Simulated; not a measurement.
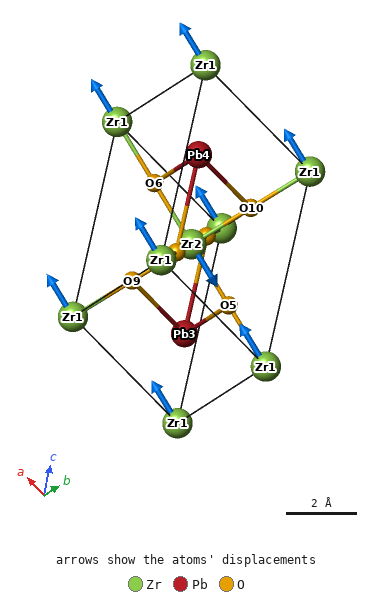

One vibrational mode of solid ZrPbO$_{3}$ at the zone centre of a doubled cell. The blue arrows are the displacements of the atoms (eigenvector over the root of the mass), of arbitrary overall length and sign. Style: ball-and-stick. Shown: the cell of the calculation, from a free direction.

Method: DFT PBEsol, scalar-relativistic, plane waves, PAW. Settings: plane-wave cutoff 420 eV; k-point mesh 6 × 6 × 6; occupations gaussian; smearing width 0.05 eV; no spin polarisation.

Frequencies are those without the non-analytic (LO–TO) term.

### Describe the mode and give its frequency.

This is a triply degenerate mode (one member of the set is drawn) at 36.6 meV, level 6 of 10, counted from below (3 lower levels are imaginary, so the structure is unstable) (the three translations aside). The Pb and O atoms stay at rest; all motion is along [1 −1 1] of the drawn cell; atoms of one kind move against one another, with no net shift of their sublattice; it stretches short O–Zr bonds (2.07 Å). It changes sign from one half of the doubled cell to the other: it belongs to the zone boundary, q = (1/2, 1/2, 1/2) in the reciprocal vectors of the undoubled cell.

Cost: the PBEsol phonon run behind this took 1.8 min of wall time on 2 threads of Arm Neoverse V1, with a peak memory of 0.7 GiB. Command: `dft run input.yaml --threads 2 --pin off --max-ram 5120MiB --backend cpu --events-out ev --progress --plain --runs-dir out`. The host was shared with other jobs. The program was a development build.
